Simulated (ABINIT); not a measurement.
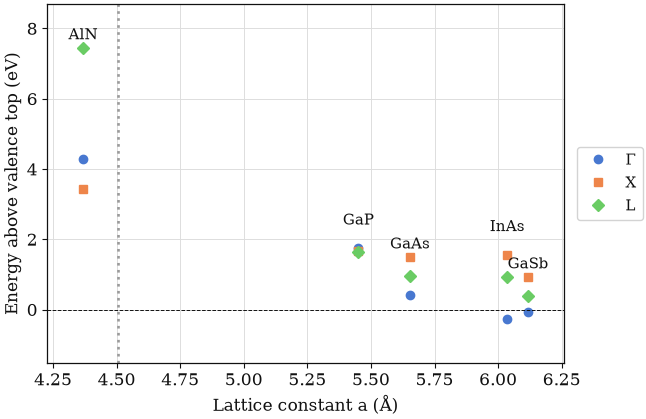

Lowest conduction level at each named k point, counted from the valence-band top at Γ, for six zincblende crystals against the lattice constant, each in its database cell. A negative value at Γ means that the s-like level, then filled, lies under the p-like triplet: the bands are inverted and there is no gap. All by ABINIT with BP86, without spin-orbit coupling, no moments; potentials: PseudoDojo NC SR PBE v0.4.1 standard (AlN); JTH PAW PBE v2.0 (GaN, GaP, GaAs, InAs and GaSb).

| compound | a (Å) | k mesh | Γ (eV) | X (eV) | L (eV) |
| --- | --- | --- | --- | --- | --- |
| AlN | 4.368 | 10×10×10 | 4.29 | 3.44 | 7.46 |
| GaP | 5.451 | 8×8×8 | 1.75 | 1.68 | 1.64 |
| GaAs | 5.654 | 8×8×8 | 0.42 | 1.50 | 0.97 |
| InAs | 6.036 | 8×8×8 | −0.28 | 1.56 | 0.91 |
| GaSb | 6.118 | 8×8×8 | −0.07 | 0.94 | 0.38 |

GaN (a = 4.507 Å, dotted line) is left out. Estimate its value at Γ.

Answer. A straight line through the other values at Γ gives 3.92 eV. The run gives 1.71 eV at Γ, 3.40 eV at X and 4.60 eV at L, so the line misses by 2.20 eV: a straight line in the lattice constant doesn't capture this level.

With the valence top at Γ, which of these have their lowest conduction level there too?

Answer. GaN and GaAs (direct among these points); AlN has it at X and GaP has it at X or L. InAs and GaSb are inverted, with no gap.

Spin-orbit coupling is left out, which matters for Sb, In and As. GaN, GaP, GaAs, InAs and GaSb: the PAW data sets were made with another functional. LDA, GGA and most meta-GGA functionals understate gaps. AlN: the potentials were made for another functional. The usual form of AlN is wurtzite. The usual form of GaN is wurtzite. GaP: measured GaP has its conduction bottom near X; the order of its valleys hangs on the functional and the volume. Measured InAs has a positive gap at its own volume; this functional understates it. Measured GaSb has a positive gap at its own volume; this functional understates it. The cells aren't all at rest for this functional, so they lie at different pressures.

Time and hardware: 6 timed runs behind this (BP86 band structure; inputs of 2 atoms) took 39 s to 1.8 min of wall time each (median 69 s), on one thread of various Arm Neoverse and Intel Xeon processors. Launch command: `abinit run.abi > log 2>&1`. The hosts were shared, so the times are rough.
